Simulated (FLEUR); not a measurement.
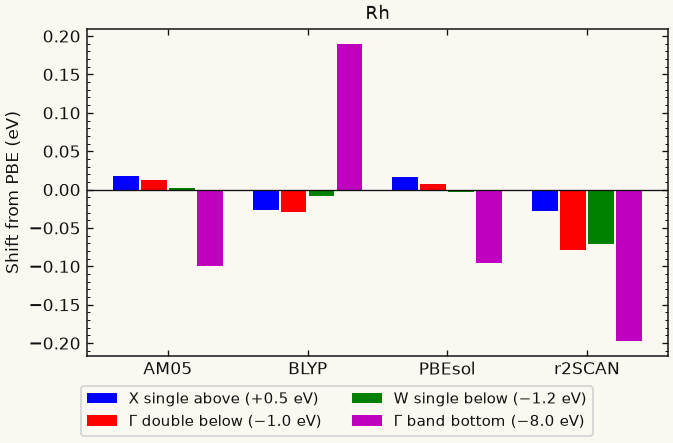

Levels near the Fermi level of fcc Rh, space group Fm-3m, 1 atom in the primitive cell (cubic a = 3.796 Å), a metal, by five methods on one cell, as shifts from PBE. Each level is counted from the Fermi level of its run and named by k point, degeneracy (spin aside) and side; the legend gives its PBE energy; the band bottom is the lowest valence level above the core-like shells.

Which method departs most from PBE, and how?

Answer. r2SCAN: it moves X single above by −0.03 eV, Γ double below by −0.08 eV, W single below by −0.07 eV and Γ band bottom by −0.20 eV.

How does the occupied bandwidth compare?

Answer. The Fermi level lies 8.11 eV (AM05), 7.82 eV (BLYP), 8.01 eV (PBE), 8.11 eV (PBEsol) and 8.21 eV (r2SCAN) above the band bottom.

| method | X single above (eV) | Γ double below (eV) | W single below (eV) | Γ band bottom (eV) |
| --- | --- | --- | --- | --- |
| AM05 | 0.54 | −1.01 | −1.24 | −8.11 |
| BLYP | 0.50 | −1.05 | −1.25 | −7.82 |
| PBE | 0.52 | −1.02 | −1.24 | −8.01 |
| PBEsol | 0.54 | −1.02 | −1.24 | −8.11 |
| r2SCAN | 0.50 | −1.10 | −1.31 | −8.21 |

Settings. AM05: all-electron, 12×12×12 k mesh, Fermi-Dirac smearing of 0.05 eV (FLEUR MaX-R8.1 (later development tree)). BLYP: all-electron, 12×12×12 k mesh, Fermi-Dirac smearing of 0.05 eV (FLEUR). PBE: all-electron, 12×12×12 k mesh, Fermi-Dirac smearing of 0.05 eV (FLEUR). PBEsol: all-electron, 12×12×12 k mesh, Fermi-Dirac smearing of 0.05 eV (FLEUR). r2SCAN: all-electron, 12×12×12 k mesh, Fermi-Dirac smearing of 0.05 eV (FLEUR). No run carries moments or holds spin-orbit coupling.

r2SCAN: the meta-GGA is that of a development version, with a GGA for the radial functions and cores and without core tails. The Fermi levels are those of this mesh and smearing.

Wall-clock times: AM05 band structure, 9.1 s; BLYP band structure, 10 s; r2SCAN equation of state, 11 s; PBE single point, 20 s; PBEsol single point, 52 s. They ran on one thread of various Arm Neoverse and Intel Xeon processors. Launch command of the longest: `inpgen -f crystal.txt -profile fastHighL; fleur_MPI`. Each time covers all that its run computed. The hosts were shared, so the times are rough.
